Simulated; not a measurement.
Li$_{2}$O

```xyz
12
Lattice="4.6282 0.0000 0.0000 0.0000 4.6282 0.0000 0.0000 0.0000 4.6282" Properties=species:S:1:pos:R:3 pbc="T T T"
Li    1.1570    1.1570    1.1570
Li    3.4711    3.4711    1.1570
Li    3.4711    1.1570    3.4711
Li    1.1570    3.4711    3.4711
Li    3.4711    1.1570    1.1570
Li    1.1570    3.4711    1.1570
Li    1.1570    1.1570    3.4711
Li    3.4711    3.4711    3.4711
O     0.0000    0.0000    0.0000
O     2.3141    2.3141    0.0000
O     2.3141    0.0000    2.3141
O     0.0000    2.3141    2.3141
```

Space group Fm-3m; started from the Li2O prototype.

Computed with DFT PBE, scalar-relativistic, plane waves, PAW.

Core electrons are frozen (PAW), and the valence fields are smoothed inside the atomic spheres.

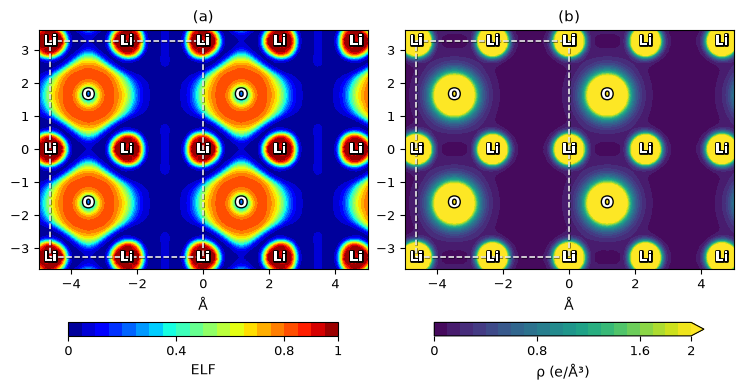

Figure 1. (a) ELF; (b) valence charge density (pseudo) on the (011) plane of the conventional cell.

### What does the map show?

The plane passes through Li and O nuclei. Li–O (2.00 Å): the density is about 0.36 e/Å³ at the midpoint; the ELF peaks at about 0.85 in the valence shell of O, 0.6 Å from its nucleus, and falls to about 0.05 next to Li: an ionic contact with no shared pair. Between the atoms the lowest density in this plane is 0.03 e/Å³. The features right at Li lie inside the PAW spheres, where the map follows smoothed inner orbitals and isn't to be read closely.

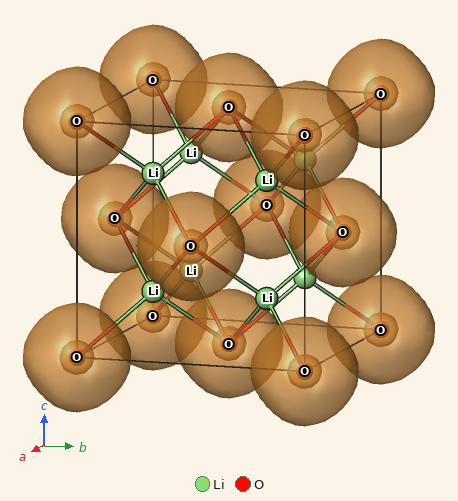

Figure 2. Isosurface of the ELF at 0.65 (orange), seen slightly off an axis. Core shells and regions of very low density are left out. Sticks mark near contacts.

### Identify the bonds, lone pairs and shells in this picture.

At this value the surface marks out four regions wrapped around O (the valence shell of each), counted in one cell of 12 atoms. Any copies at cell faces, edges or corners count once.

### Which way does charge flow, and how much by Bader's partition?

Electrons move from Li towards O. Bader charges: Li +0.86 and O −1.71 e.

### Does the calculation make it a metal, or give it a gap?

It is gapped, with a Kohn–Sham gap of 5.0 eV on the k-point mesh (the band edges may lie off the mesh, which would make the gap smaller).

A run of the PBE single point behind this (3 atoms in its input) took 3.9 s of wall time on 4 threads of Intel Xeon 6975P-C (Granite Rapids), with a peak memory of 0.36 GiB. The command was `dft run input.yaml --threads 4 --pin off --max-ram 7168MiB --backend cpu --events-out ev --progress --plain --runs-dir out`. The host was shared with other jobs. The program was a development build.
